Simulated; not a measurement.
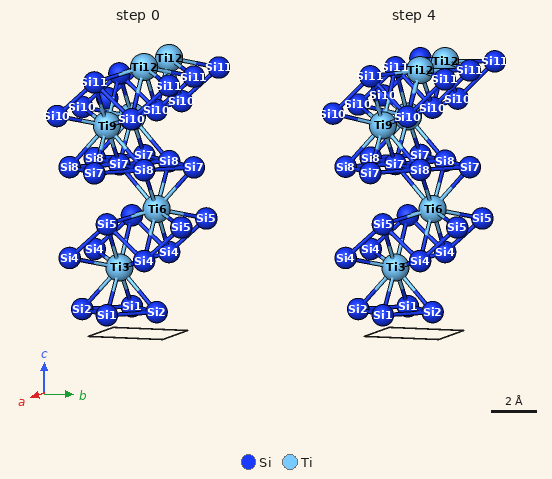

The structure of a slab of composition TiSi2 (cut from the Cmcm phase) before (left) and after (right) a constrained relaxation, at one scale.

A ball-and-stick model of the cell of the calculation, outlined in the plane, without the vacuum, seen slightly off an axis.

Case: clean slab, lower half held. The slab is the (0 1 0) face of TiSi2. 6 atoms are held fixed.

These are results of DFT PBEsol, scalar-relativistic, plane waves, PAW, not measurements. Settings: plane-wave cutoff 420 eV; k-point mesh 8 × 8 × 1; occupations gaussian; smearing width 0.1 eV; no spin polarisation; dipole correction; atoms relaxed in a fixed cell; force threshold 0.03 eV/Å; at most 70 steps.

### Describe what moved and what it gained.

The atom that moves furthest is Si11 (0.28 Å along the normal (+c)). By element the largest moves are Si 0.28 Å, Ti 0.14 Å. The cell doesn't change. Near-neighbour distances that change, for instance: Ti9–Si11 2.792 → 3.008 Å, Si10–Ti12 2.792 → 2.599 Å, Ti9–Ti12 3.263 → 3.140 Å, Si10–Si11 2.393 → 2.506 Å. Bond angles that change, for instance: Si11–Ti12–Si11 154.4° → 173.2°, Si10–Ti12–Si11 105.1° → 115.6°, Si10–Ti12–Si10 78.1° → 85.2°. The energy falls by 0.211 eV per cell of the calculation in 4 geometry steps. The largest force component left free by the constraints goes from 1.2 to 0.017 eV/Å. Cost: 6.8 min on 1 thread of AMD EPYC 7R43 64-Core Processor (Zen 3), on a shared host, peak memory 0.72 GiB.
